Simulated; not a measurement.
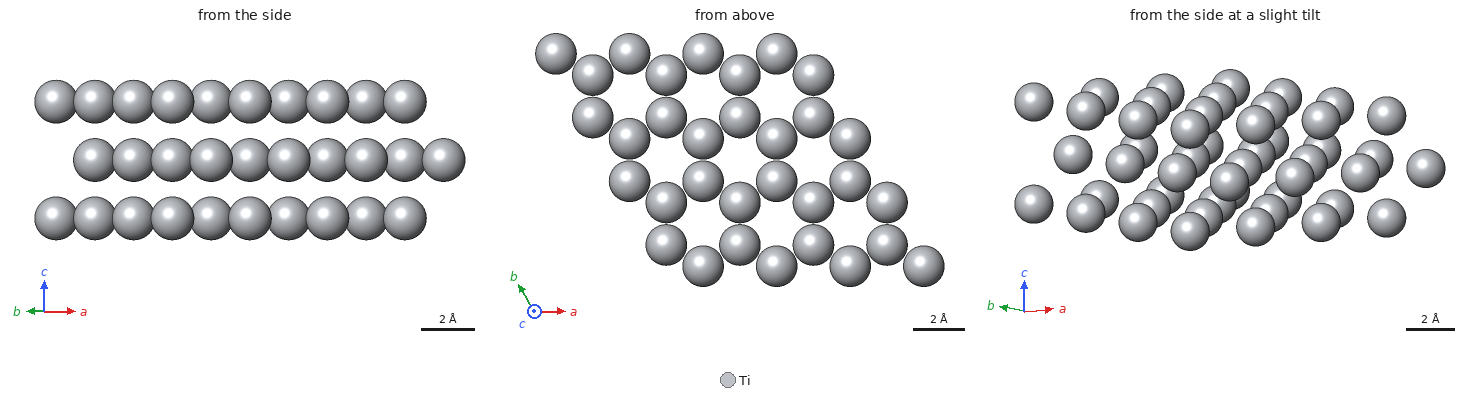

A spheres-only picture of a periodic slab, seen from the side, from above and from the side at a slight tilt. The surface normal points up in side views; the vacuum is left out. 4×4 cells are drawn in the plane, with atoms at the edges repeated.

The cell holds 3 Ti. The slab was cut from bulk Ti (P6_3/mmc).

Q: How far apart are the outermost atoms along the normal?

A: About 4.4 Å from the lowest to the highest atom.

Q: Name the atomic layers in order from the top face down.

A: Three planes: Ti / Ti / Ti.

Q: What are the Miller indices of the surface?

A: (0 0 1).

Theory: DFT r2SCAN, scalar-relativistic, plane waves, PAW. Numerical settings: plane-wave cutoff 500 eV, 12×12×1 k-mesh, Gaussian smearing of 0.1 eV, no spin polarisation.

Q: State the work functions.

A: 4.52 eV on both faces.

Its origin is a structure based on an entry of the Crystallography Open Database, from which, or from its relaxed cell, a slab was cut. The atoms were relaxed in a fixed cell with DFT r2SCAN, scalar-relativistic, plane waves, PAW, but for one held in place.

Time and hardware: a run of the r2SCAN relaxation behind this (3 atoms in its input) needed 30 s on 2 threads of Intel Xeon Platinum 8259CL (Skylake/Cascade Lake), with a peak memory of 0.84 GiB. The host was shared with other jobs. The program was a development build.
